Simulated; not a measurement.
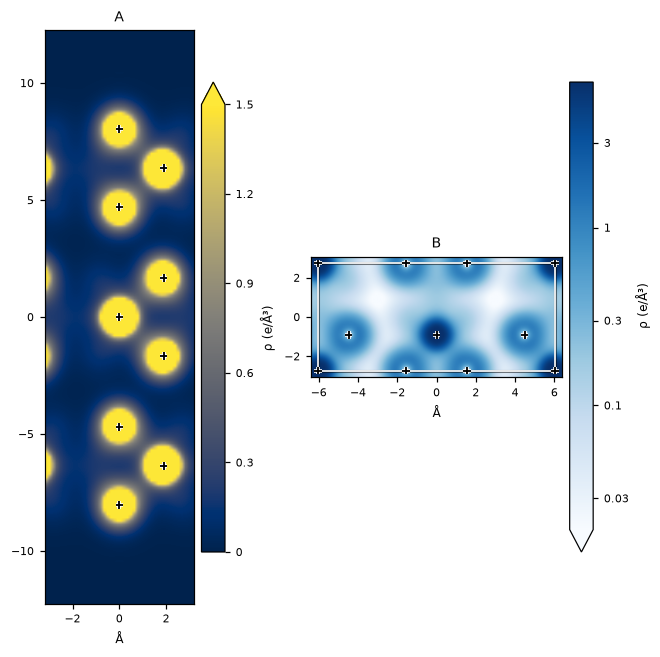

The valence pseudo-density of 2 systems, each on a plane through atoms (crosses mark nuclei in the plane).

Method: DFT PBE+D3(BJ), scalar-relativistic, plane waves, PAW.

System 1: MoS₂, the (110) plane of the conventional cell. Space group P6₃/mmc; computed without spin polarisation.

System 2: MoSe₂ (slab), the (110) plane of the calculation cell, a cut from vacuum to vacuum. Computed without spin polarisation.

Match each panel to its system.

Answer. Panel A is system 2, MoSe₂: the plane holds Se and Mo. Mo–Se (2.53 Å): ρ at the midpoint is about 0.53 e/Å³. Panel B is system 1, MoS₂: the plane holds Mo and S. Mo–S (2.40 Å): the density is about 0.61 e/Å³ at the midpoint.

Of two timed runs behind this, the shorter took 37 s of wall time and the longer 54 s, on 1 to 4 threads of Arm Neoverse V2 or Intel Xeon 6975P-C (Granite Rapids). Shared hosts; development build.
